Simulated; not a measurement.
# CoGe₂: geometry relaxation (part 1 of 2)

The run: geometry relaxation of CoGe₂ (Cmce, 12 atoms in the cell). Method and program: DFT PBEsol, scalar-relativistic, plane waves, PAW, no spin polarisation.

The structure derives from a Materials Project entry. It belongs to a series of runs on one base structure; here: volume × 1.06, shape and atoms relaxed.

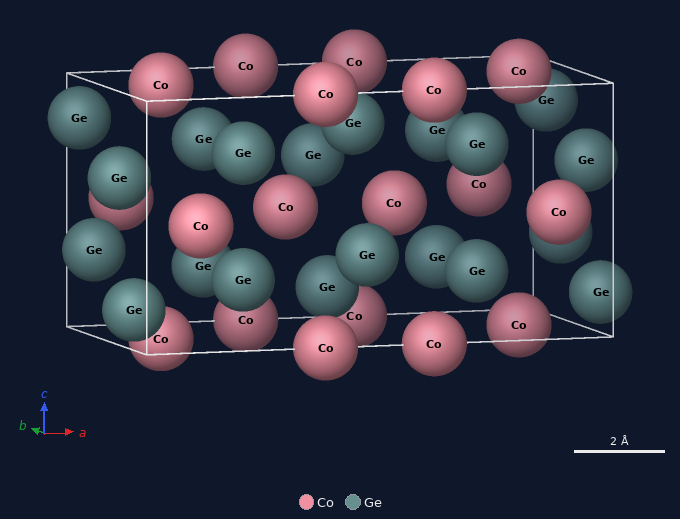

Fig. 1: The structure as given in the input (spheres-only view of the cell 2 times as large as that of the calculation, set on its symmetry axes, seen slightly off an axis). An atom can appear more than once, as a periodic image.

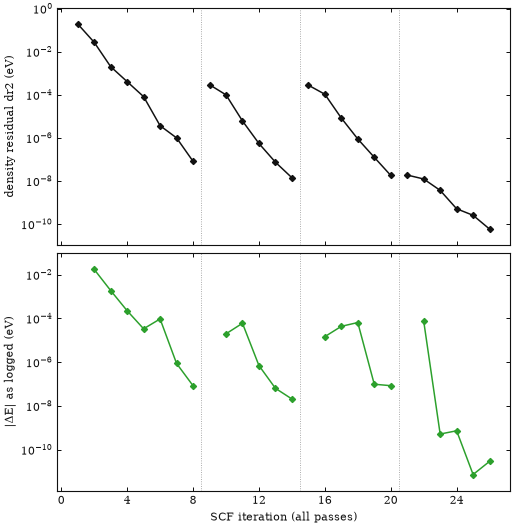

Fig. 2: Convergence of the self-consistent field: density residual dr2 and size of the energy change against the SCF iteration. The dotted lines part the SCF passes of the relaxation: geometry steps, rejected trials and re-solves on a re-selected basis. The passes take 8, 6, 6 and 6 iterations.

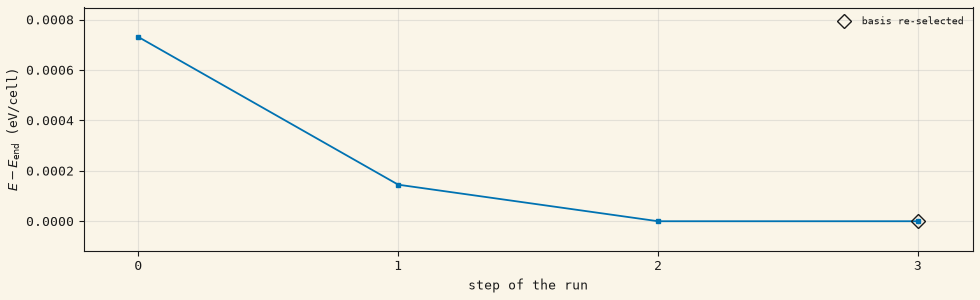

Fig. 3: Progress of the relaxation, step by step (the first geometry is step 0 here and step 1 in the log). After 2 geometry steps the energy has fallen by 0.7 meV per cell of the calculation. The largest force component goes from 0.041 to 0.00067 eV/Å. Pressure: −7.49 GPa at the start and −7.44 GPa at the end. The largest moves relative to the cell, 0.005 Å, are those of Ge5, Ge6, Ge7 and Ge8. By element the largest moves are Ge 0.005 Å, Co 0.003 Å. Among the contacts that change: Ge5–Ge6 2.568 → 2.578 Å. The space group stays Cmce (No. 64). A last SCF at the same geometry on a re-selected plane-wave basis shifts the energy by next to nothing (0.0 meV per cell of the calculation). (Atoms are counted from 1 in the order of the input.)

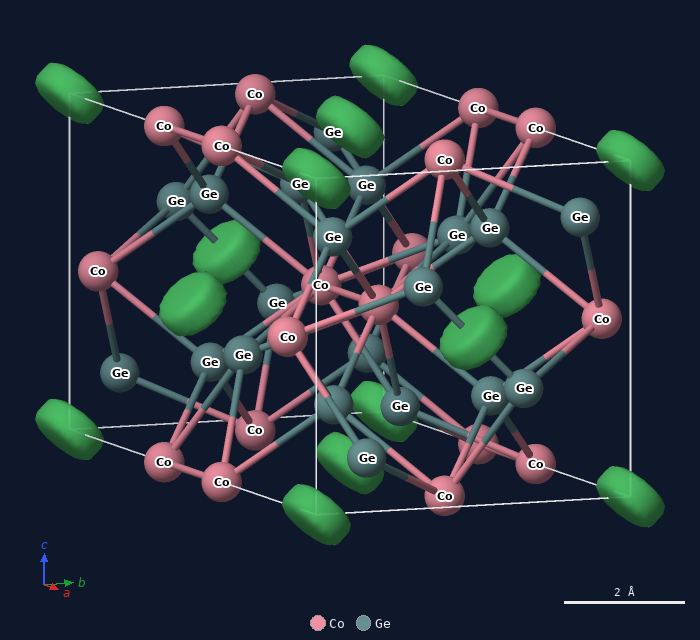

Fig. 4: Isosurface of the ELF at 0.55 (green), seen slightly off an axis. Only the valence region is drawn (cores and ρ < 0.01 e/Å³ removed). Sticks mark near contacts. The outline is the cell set on symmetry axes. Along the contacts the grid gives the following. Co–Co (2.55 Å): the ELF is about 0.30 at the midpoint; no localised pair between them. In a PAW calculation such maps are meaningful between the atoms, not at the nuclei.

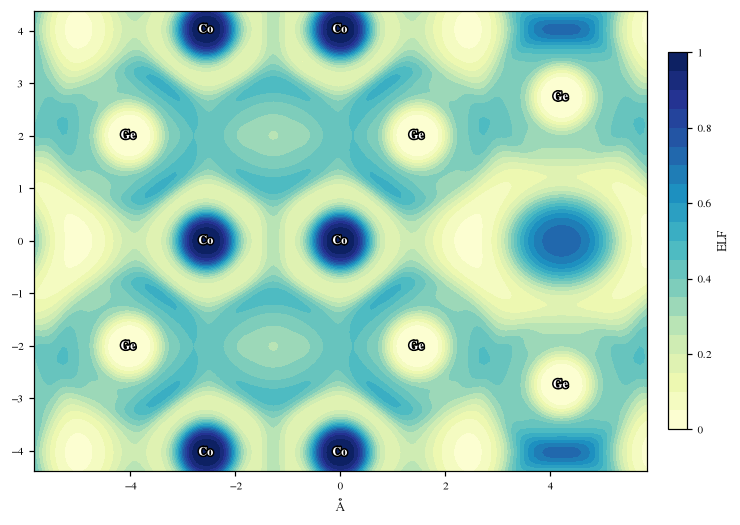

Fig. 5: ELF on the (011) plane of the conventional cell. Atoms in the plane: Co and Ge. Co–Co (2.55 Å): the ELF is about 0.30 at the midpoint; no localised pair between them. The strong features right at Co lie inside the PAW spheres (semicore, d or f shells) and say nothing about bonding.

These pictures come from the run below.

Input file:
```yaml
crystal:
  lattice:
    - [5.4874870431, -2.8478376209, 0.0]
    - [5.4874870431, 2.8478376209, 0.0]
    - [0.0, 0.0, 5.7022076463]
  atoms:
    - { symbol: Co, position: [0.6164926923, 0.6164926923, 0.0] }
    - { symbol: Co, position: [0.1164926923, 0.1164926923, 0.5] }
    - { symbol: Co, position: [0.3835073077, 0.3835073077, 0.0] }
    - { symbol: Co, position: [0.8835073077, 0.8835073077, 0.5] }
    - { symbol: Ge, position: [0.6593017892, 0.3406982108, 0.6592736976] }
    - { symbol: Ge, position: [0.3406982108, 0.6593017892, 0.3407263024] }
    - { symbol: Ge, position: [0.8406982108, 0.1593017892, 0.1592736976] }
    - { symbol: Ge, position: [0.1593017892, 0.8406982108, 0.8407263024] }
    - { symbol: Ge, position: [1.0017950739, 0.4982049261, 0.75] }
    - { symbol: Ge, position: [0.4982049261, 1.0017950739, 0.25] }
    - { symbol: Ge, position: [-0.0017950739, 0.5017950739, 0.25] }
    - { symbol: Ge, position: [0.5017950739, -0.0017950739, 0.75] }
basis:
  ecutwfc: 420
kpoints:
  mp_grid: { grid: [8, 8, 6] }
hamiltonian:
  xc: pbesol
scf:
  occupations: { method: gaussian, width: 0.1 }
output:
  forces: true
  stress: true
  eigenvalues: true
  write_density: true
  write_potential: true
  elf: true
  volumetric_format: npy
relax:
  adjacent_minimum: "off"
  f_tol: 0.01
  max_steps: 30
  cell: { stress_tol: 0.1, fix: [volume] }
```

Launch command:
```bash
dft run input.yaml --threads 2 --pin off --max-ram 5120MiB --backend cpu --events-out ev --progress --plain --runs-dir out
```

The program's output:
```
Engine: dft, x86_64-unknown-linux-gnu
Pseudopotentials: kind: paw
Pseudopotential: Co, paw, valence charge 17, recommended cutoff 420 eV (normal), Co.paw
Pseudopotential: Ge, paw, valence charge 14, recommended cutoff 420 eV (normal), Ge.paw
Functional definition: PBEsol
  exchange = pbesol_x
  correlation = pbesol_c
Crystal: 12 atoms, lattice volume = 178.222 Å³
Basis set: ecut = 420 eV, 3513 PW (Γ), exchange–correlation on 90×90×80 points (8 copies of the dense FFT grid, shifted against one another)
Bands: 108, of which v1, the nominal top of the filled ones, is band 90 counted from 1 (89 counted from 0)
Symmetry: 8 space group operations
Space group: Cmce (ITA 64), of the structure as read, at distance tolerance 5.6e-5 Å
k-points: 84 of 384
Non-local potential: Co, projectors of the file, l = 0: 3, l = 1: 2, l = 2: 3, l = 3: 1
Non-local potential: Ge, projectors of the file, l = 0: 2, l = 1: 2, l = 2: 3, l = 3: 1
PAW form: soft (Blöchl's): semilocal exchange-correlation on the pseudo side does not see the compensation charge
PAW frozen core: Co, regenerated for the run's functional, and the local potential with it (the file was generated under x = pbe(κ = 0.804, μ = 0.2195149727645171), c = pbe(β = 0.06672455060314922))
PAW frozen core: Ge, regenerated for the run's functional, and the local potential with it (the file was generated under x = pbe(κ = 0.804, μ = 0.2195149727645171), c = pbe(β = 0.06672455060314922))
PAW one-centre angular grid: Co, 590 points (default); XC on 64 Gauss nodes
PAW one-centre angular grid: Ge, 590 points (default); XC on 64 Gauss nodes
Initial density: superposition of atomic densities (neutral atoms: chi_scale 0, normalization atom), corrected by the library's trained network
Initial wavefunctions: pseudopotential atomic-orbital guess
Functional: x = pbesol(κ = 0.804, μ = 0.12345679012345678), c = pbesol(β = 0.046)
SCF iter   1: F=—  HF=-54402.568610 eV  |F-HF|=—  |Δ(HF+E_count)|=         —  Δρ=1.34e-2  dr2=1.93e-1  ethr=1.77e-3  ⟨swp⟩=5.1  Hψ=29812  notcnv=0  defer=237
preconditioner: auto → Kerker (q_TF=auto, 2.733 Å⁻¹)  [metal: Δε(μ)=0.009 eV  Ē_g=18.457 eV  σ=0.100 eV  W_gap=0.05  n_scr=70 (ndim 8)  ℏωp=33.8 eV  f_vac=0.004  D(μ)=4.64/eV (n_scr^D=24)]
SCF iter   2: F=—  HF=-54402.551068 eV  |F-HF|=—  |Δ(HF+E_count)|=   1.75e-2  Δρ=4.77e-3  dr2=2.72e-2  ethr=1.07e-4  ⟨swp⟩=2.0  Hψ=10958  notcnv=0  defer=337
SCF iter   3: F=—  HF=-54402.549181 eV  |F-HF|=—  |Δ(HF+E_count)|=   1.89e-3  Δρ=1.03e-3  dr2=2.02e-3  ethr=1.51e-5  ⟨swp⟩=1.9  Hψ=8844  notcnv=0  defer=337
SCF iter   4: F=—  HF=-54402.548956 eV  |F-HF|=—  |Δ(HF+E_count)|=   2.25e-4  Δρ=3.52e-4  dr2=4.07e-4  ethr=1.12e-6  ⟨swp⟩=2.3  Hψ=13797  notcnv=0  defer=337
SCF iter   5: F=—  HF=-54402.548923 eV  |F-HF|=—  |Δ(HF+E_count)|=   3.36e-5  Δρ=1.92e-4  dr2=8.20e-5  ethr=2.26e-7  ⟨swp⟩=2.0  Hψ=14096  notcnv=0  defer=337
SCF iter   6: F=—  HF=-54402.548828 eV  |F-HF|=—  |Δ(HF+E_count)|=   9.50e-5  Δρ=4.69e-5  dr2=3.69e-6  ethr=4.55e-8  ⟨swp⟩=2.0  Hψ=10689  notcnv=0  defer=337
SCF iter   7: F=—  HF=-54402.548828 eV  |F-HF|=—  |Δ(HF+E_count)|=   8.74e-7  Δρ=2.19e-5  dr2=1.00e-6  ethr=2.05e-9  ⟨swp⟩=2.0  Hψ=15734  notcnv=0  defer=337
SCF iter   8: F=-54402.548828 eV  HF=-54402.548828 eV  |F-HF|=5.67e-8  |Δ(HF+E_count)|=   8.39e-8  Δρ=7.57e-6  dr2=8.21e-8  ethr=5.56e-11  ⟨swp⟩=11.2  Hψ=63490  notcnv=0
SCF 1 converged in 8 iterations: F = -54402.548828 eV  dr2 = 8.21e-8
  greatest PAW one-centre occupation: 1.001 electrons in one spin orbital (limit 2), on the Co atom at site 3 (counted from 0), in its partial waves of l = 1
relax step   1: F+E_penalty+E_count = -54402.54882828 eV  Δ(F+E_penalty+E_count) = +0.000e0 eV  max|allowed force component| = 4.150e-2 eV/Å  Δτ_max = 0.0000 Å  P = -7.488 GPa  Ω = 178.222 Å³  fix = [volume]  reactions: volume -7.488 GPa  (8 SCF iters, dr2 threshold 1.00e-7 eV, accepted)
Initial density: handed on by an earlier stage of this run
Initial wavefunctions: those handed on with the density
iter 1 solved again at ethr=1.66e-7 eV; its pass at ethr=3.10e-3 eV (dr2=2.98e-4 eV) is discarded
SCF iter   1: F=—  HF=-54402.549495 eV  |F-HF|=—  |Δ(HF+E_count)|=         —  Δρ=3.92e-4  dr2=2.94e-4  ethr=1.66e-7  ⟨swp⟩=2.1  Hψ=28870  notcnv=0
preconditioner: auto → Kerker (q_TF=auto, 2.733 Å⁻¹)  [metal: Δε(μ)=0.021 eV  Ē_g=18.479 eV  σ=0.100 eV  W_gap=0.12  n_scr=70 (ndim 8)  ℏωp=33.8 eV  f_vac=0.002  D(μ)=4.52/eV (n_scr^D=24)]
SCF iter   2: F=—  HF=-54402.549475 eV  |F-HF|=—  |Δ(HF+E_count)|=   1.98e-5  Δρ=1.97e-4  dr2=9.93e-5  ethr=1.63e-7  ⟨swp⟩=1.0  Hψ=9072  notcnv=0
SCF iter   3: F=—  HF=-54402.549415 eV  |F-HF|=—  |Δ(HF+E_count)|=   6.02e-5  Δρ=3.94e-5  dr2=6.12e-6  ethr=5.52e-8  ⟨swp⟩=1.9  Hψ=9969  notcnv=0
SCF iter   4: F=—  HF=-54402.549414 eV  |F-HF|=—  |Δ(HF+E_count)|=   7.01e-7  Δρ=1.96e-5  dr2=5.51e-7  ethr=3.40e-9  ⟨swp⟩=2.0  Hψ=11372  notcnv=0
iter 5 did not close the SCF: its close was put off for the readings that it lacked (scf_convergence_deferred on its scf_iter line)
SCF iter   5: F=-54402.549414 eV  HF=-54402.549414 eV  |F-HF|=8.66e-8  |Δ(HF+E_count)|=   6.39e-8  Δρ=4.96e-6  dr2=7.47e-8  ethr=3.06e-10  ⟨swp⟩=2.2  Hψ=13349  notcnv=0
SCF iter   6: F=-54402.549414 eV  HF=-54402.549414 eV  |F-HF|=1.24e-8  |Δ(HF+E_count)|=   2.07e-8  Δρ=2.29e-6  dr2=1.42e-8  ethr=4.15e-11  ⟨swp⟩=6.1  Hψ=53655  notcnv=0
SCF 2 converged in 6 iterations: F = -54402.549414 eV  dr2 = 1.42e-8
relax step   2: F+E_penalty+E_count = -54402.54941377 eV  Δ(F+E_penalty+E_count) = -5.855e-4 eV  max|allowed force component| = 2.202e-2 eV/Å  Δτ_max = 0.0033 Å  P = -7.463 GPa  Ω = 178.222 Å³  energy of the carried Pulay correction = +7.661e-17 eV  fix = [volume]  reactions: volume -7.463 GPa  (6 SCF iters, dr2 threshold 1.08e-7 eV, accepted)
iter 1 solved again at ethr=1.59e-7 eV; its pass at ethr=3.10e-3 eV (dr2=2.86e-4 eV) is discarded
SCF iter   1: F=—  HF=-54402.549682 eV  |F-HF|=—  |Δ(HF+E_count)|=         —  Δρ=3.31e-4  dr2=2.79e-4  ethr=1.59e-7  ⟨swp⟩=2.1  Hψ=33572  notcnv=0
preconditioner: auto → Kerker (q_TF=auto, 2.733 Å⁻¹)  [metal: Δε(μ)=0.015 eV  Ē_g=18.480 eV  σ=0.100 eV  W_gap=0.09  n_scr=70 (ndim 8)  ℏωp=33.8 eV  f_vac=0.002  D(μ)=4.49/eV (n_scr^D=24)]
SCF iter   2: F=—  HF=-54402.549668 eV  |F-HF|=—  |Δ(HF+E_count)|=   1.47e-5  Δρ=1.69e-4  dr2=1.06e-4  ethr=1.55e-7  ⟨swp⟩=1.0  Hψ=9072  notcnv=0
SCF iter   3: F=—  HF=-54402.549624 eV  |F-HF|=—  |Δ(HF+E_count)|=   4.36e-5  Δρ=4.29e-5  dr2=8.33e-6  ethr=5.89e-8  ⟨swp⟩=2.0  Hψ=10959  notcnv=0
SCF iter   4: F=—  HF=-54402.549559 eV  |F-HF|=—  |Δ(HF+E_count)|=   6.50e-5  Δρ=2.29e-5  dr2=8.91e-7  ethr=4.63e-9  ⟨swp⟩=2.0  Hψ=11089  notcnv=0
SCF iter   5: F=—  HF=-54402.549559 eV  |F-HF|=—  |Δ(HF+E_count)|=   9.80e-8  Δρ=7.49e-6  dr2=1.26e-7  ethr=4.95e-10  ⟨swp⟩=2.0  Hψ=12826  notcnv=0
SCF iter   6: F=-54402.549559 eV  HF=-54402.549559 eV  |F-HF|=7.84e-9  |Δ(HF+E_count)|=   8.42e-8  Δρ=2.84e-6  dr2=1.82e-8  ethr=1.68e-11  ⟨swp⟩=8.3  Hψ=55750  notcnv=0
SCF 3 converged in 6 iterations: F = -54402.549559 eV  dr2 = 1.82e-8
relax step   3: F+E_penalty+E_count = -54402.54955881 eV  Δ(F+E_penalty+E_count) = -1.450e-4 eV  max|allowed force component| = 6.624e-4 eV/Å  Δτ_max = 0.0022 Å  P = -7.441 GPa  Ω = 178.222 Å³  energy of the carried Pulay correction = +1.328e-15 eV  fix = [volume]  reactions: volume -7.441 GPa  (6 SCF iters, dr2 threshold 3.03e-8 eV, accepted)
Initial wavefunctions: pseudopotential atomic-orbital guess (no wavefunctions were taken with the density)
iter 1 solved again at ethr=8.48e-8 eV; its pass at ethr=3.10e-3 eV (dr2=1.53e-4 eV) is discarded
SCF iter   1: F=—  HF=-54402.549636 eV  |F-HF|=—  |Δ(HF+E_count)|=         —  Δρ=3.54e-6  dr2=1.89e-8  ethr=8.48e-8  ⟨swp⟩=3.9  Hψ=53383  notcnv=0
eigensolver tolerance schedule: the retry pair's looser diagonalisation over-reported the residual by 8092.23 of it (diagonalisation noise at 0.28 of the residual, at the tolerance the schedule requests for it); recorded, not acted on — ethr = c·dr2/N_el stays at c = 1.0e-1
preconditioner: auto → Kerker (q_TF=auto, 2.733 Å⁻¹)  [metal: Δε(μ)=0.017 eV  Ē_g=18.480 eV  σ=0.100 eV  W_gap=0.09  n_scr=70 (ndim 8)  ℏωp=33.8 eV  f_vac=0.002  D(μ)=4.50/eV (n_scr^D=24)]
SCF iter   2: F=—  HF=-54402.549559 eV  |F-HF|=—  |Δ(HF+E_count)|=   7.66e-5  Δρ=2.13e-6  dr2=1.24e-8  ethr=1.05e-11  ⟨swp⟩=2.7  Hψ=20413  notcnv=0
SCF iter   3: F=—  HF=-54402.549559 eV  |F-HF|=—  |Δ(HF+E_count)|=  5.17e-10  Δρ=1.19e-6  dr2=3.68e-9  ethr=6.89e-12  ⟨swp⟩=2.2  Hψ=16524  notcnv=0
SCF iter   4: F=—  HF=-54402.549559 eV  |F-HF|=—  |Δ(HF+E_count)|=  7.28e-10  Δρ=4.48e-7  dr2=5.15e-10  ethr=2.05e-12  ⟨swp⟩=2.0  Hψ=12695  notcnv=0
iter 5 did not close the SCF: its close was put off for the readings that it lacked (scf_convergence_deferred on its scf_iter line)
SCF iter   5: F=-54402.549559 eV  HF=-54402.549559 eV  |F-HF|=2.04e-10  |Δ(HF+E_count)|=  7.28e-12  Δρ=3.48e-7  dr2=2.56e-10  ethr=1.00e-12  ⟨swp⟩=1.0  Hψ=9072  notcnv=0
SCF iter   6: F=-54402.549559 eV  HF=-54402.549559 eV  |F-HF|=8.73e-11  |Δ(HF+E_count)|=  2.91e-11  Δρ=2.25e-7  dr2=5.88e-11  ethr=1.00e-12  ⟨swp⟩=5.0  Hψ=39823  notcnv=0
SCF 4 converged in 6 iterations: F = -54402.549559 eV  dr2 = 5.88e-11
  greatest PAW one-centre occupation: 1.001 electrons in one spin orbital (limit 2), on the Co atom at site 2 (counted from 0), in its partial waves of l = 1
```

Cost: the PBEsol fixed-volume relaxation behind this (12 atoms in its input) needed 3.9 min of wall time on 2 threads of Intel Xeon Platinum 8488C (Sapphire Rapids), with a peak memory of 1.4 GiB. The host was shared with other jobs. The program was a development build.
